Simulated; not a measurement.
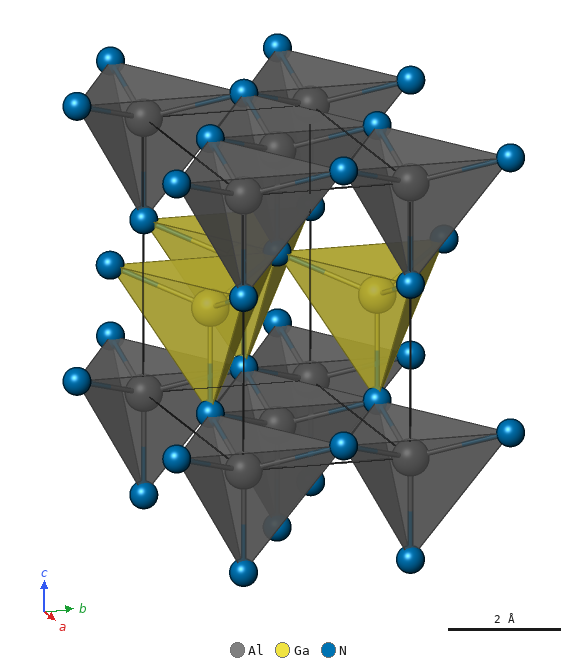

Polyhedral drawing of the structure, looking slightly off an axis. Thin lines show the conventional unit cell, with boundary atoms drawn in all their periodic places. Some atoms of the next cells are drawn as well.

AlGaN2, space group Cm (No. 8), a = 5.92 Å, b = 3.15 Å, c = 5.10 Å, α = 90.00°, β = 90.00°, γ = 90.00°.

All computed values are from the program, DFT LDA, scalar-relativistic, plane waves, PAW. Settings: a 420 eV plane-wave basis, k-points about 0.21 Å⁻¹ apart, Gaussian smearing of 0.05 eV, no spin polarisation.

### What is the band gap, if any?

A semiconductor at this level, with a gap of 2.07 eV on the k-mesh (the true edges may lie between mesh points, so the gap can be somewhat smaller).

### How far is the cell from zero pressure?

The computed pressure is -17.1 GPa (stretched: it would shrink). The stress isn't hydrostatic: its largest component is 31.7 GPa in size.

Starting structure: a structure listed in the Materials Project. The cell was then strained or its atoms displaced on purpose. An electronic-structure calculation with the program was run on it.

At this level of theory the cell isn't at rest (stretched, at -17 GPa), so its distances can differ from those at equilibrium, the more so the softer the solid.

Timing: the LDA single point behind this (4 atoms in its input) took 14 s on one thread of Intel Xeon Platinum 8488C (Sapphire Rapids), with a peak memory of 0.53 GiB. The command was `dft run input.yaml --threads 1 --pin off --max-ram 2560MiB --backend cpu --events-out ev --progress --plain --runs-dir out`. The host was shared, and the program was a development build.
